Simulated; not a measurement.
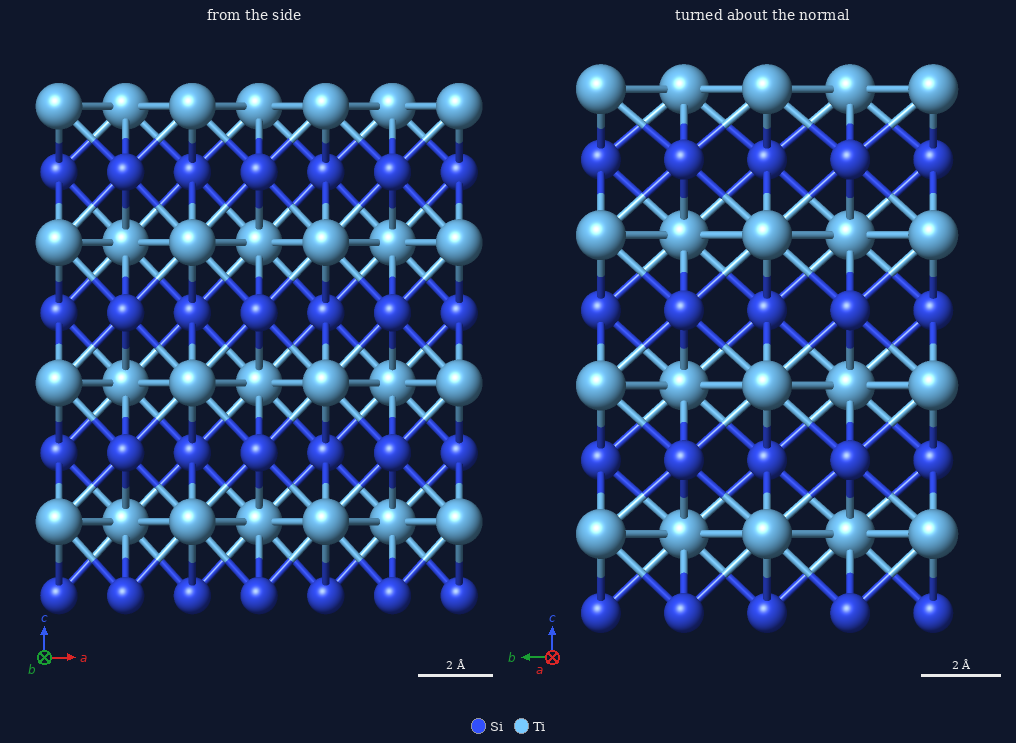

A ball-and-stick picture of a periodic slab, seen from the side and turned about the normal. The surface normal points up in side views; the vacuum is left out. 3×2 cells are drawn in the plane, with atoms at the edges repeated.

The cell holds 8 Ti, 8 Si. The slab was cut from bulk TiSi (Cmmm).

Give the termination of both faces.

The top face ends in Ti, the bottom face in Si. The faces differ, so the slab can carry a dipole.

Give the thickness from the bottom atom to the top atom.

About 13 Å from the lowest to the highest atom.

Write the layer sequence, upper face first.

Eight planes: Ti / Si / Ti / Si / Ti / Si / Ti / Si.

On which plane does the slab lie?

(0 1 0).

Computed with DFT PBE, scalar-relativistic, plane waves, PAW. Settings: a basis cut at 420 eV, k-points on a 10×8×1 grid, Gaussian smearing of 0.1 eV, no spin polarisation.

Predict the work functions of both surfaces.

4.74 eV at the top and 5.31 eV at the bottom.

The initial geometry was a structure based on an entry of the Crystallography Open Database, from which, or from its relaxed cell, a slab was cut. The atoms were relaxed in a fixed cell with the program, DFT PBE, scalar-relativistic, plane waves, PAW.

Run time: the PBE relaxation behind this (16 atoms in its input) took 2 min on 2 threads of Intel Xeon 6975P-C (Granite Rapids), with a peak memory of 1.2 GiB. The command was `dft run input.yaml --threads 2 --pin off --max-ram 5120MiB --backend cpu --events-out ev --progress --plain --runs-dir out`. The host was shared, so the time is rough. The program was a development build.
